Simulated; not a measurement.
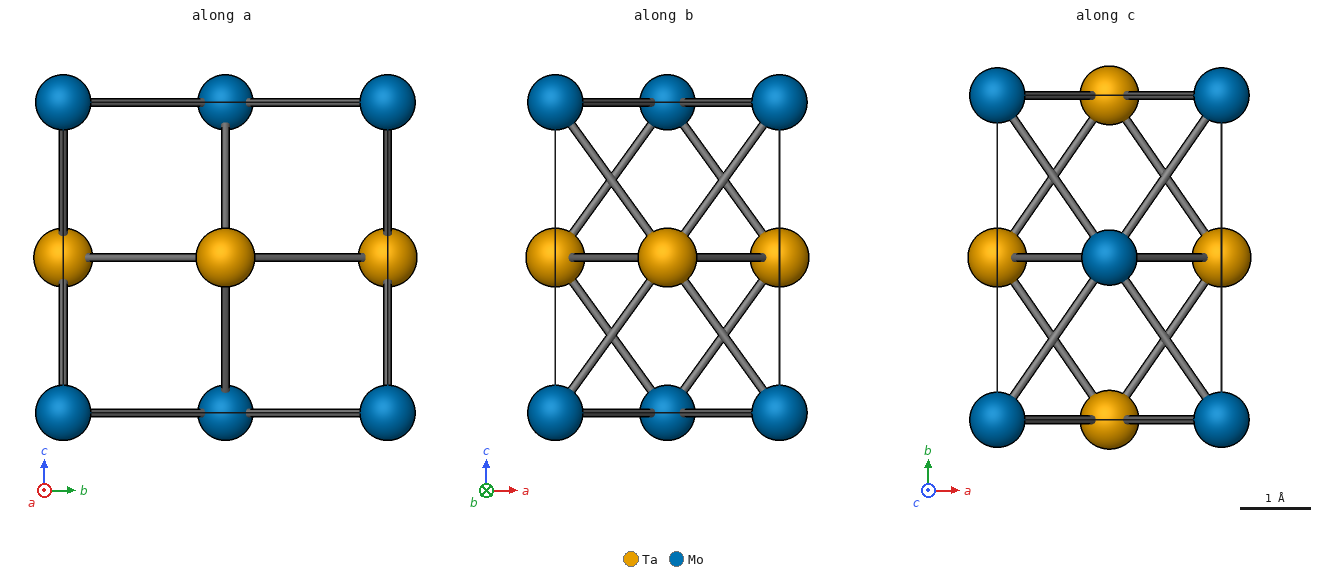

Crystal structure, ball-and-stick style, seen along the a axis, along the b axis and along the c axis. The conventional unit cell is outlined; an atom on or near a face, edge or corner is repeated at each equivalent position.

Size of the cell: a = 3.219 Å, b = 4.659 Å, c = 4.460 Å, α = 90.00°, β = 90.00°, γ = 90.00°.

The composition is TaMo.

What kind of lattice is this?

Answer. Base-centred orthorhombic.

Give the space group.

Answer. Cmmm (No. 65), with Ta on 2c and Mo on 2a.

How do the bonded atoms link up through the crystal?

Answer. The bonds build a three-dimensional framework.

Its origin is a structure listed in the Materials Project. Earlier steps of the study may have refined or changed the cell and positions. It was set up as input for a calculation with the program.

Time and hardware: the PBE single point behind this (2 atoms in its input) lasted 0.16 s of wall time on one thread (processor not recorded). The program was a development build.
